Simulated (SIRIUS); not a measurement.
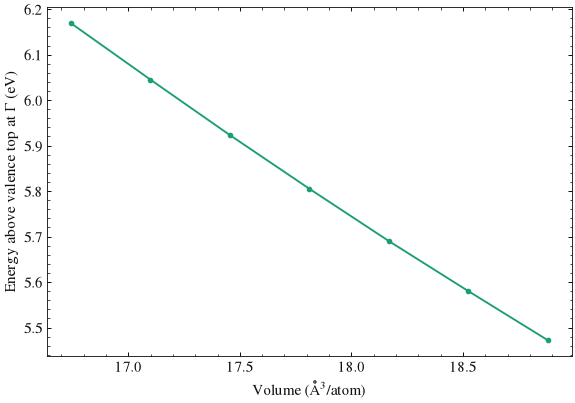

Lowest conduction level at Γ, counted from the valence-band top at Γ.

System: BaF₂, space group P6_3/mmc, 6 atoms in the cell. The cell is scaled at fixed shape and fractional positions. At 17.81 Å³/atom, a = 4.455 Å, c = 6.217 Å (hexagonal axes). Level of theory: PBEsol, all-electron FP-LAPW, no spin polarisation, no spin-orbit coupling, 5×5×3 k mesh, Fermi-Dirac smearing of 0.05 eV; code SIRIUS 7.12.0.

### How does this level move from 16.74 Å³/atom to 18.88 Å³/atom?

Γ falls by 0.70 eV.

### What is the deformation potential dE/d ln V?

A straight line against ln V has a slope of −5.8 eV at Γ.

The values:
```
       volume  Γ (eV)
16.74 Å³/atom    6.17
17.10 Å³/atom    6.04
17.46 Å³/atom    5.92
17.81 Å³/atom    5.80
18.17 Å³/atom    5.69
18.52 Å³/atom    5.58
18.88 Å³/atom    5.47
```

Spin-orbit coupling is left out, which matters for Ba. LDA, GGA and most meta-GGA functionals understate gaps. The usual form of BaF2 is fluorite. The mesh misses K and H, where a smaller gap can lie.

Cost: 7 timed runs behind this (PBEsol equation of state; inputs of 6 atoms) needed 4 to 4.9 min of wall time each (median 4.6 min), on 2 threads of Arm Neoverse V2. The hosts were shared with other jobs, which can slow a run.
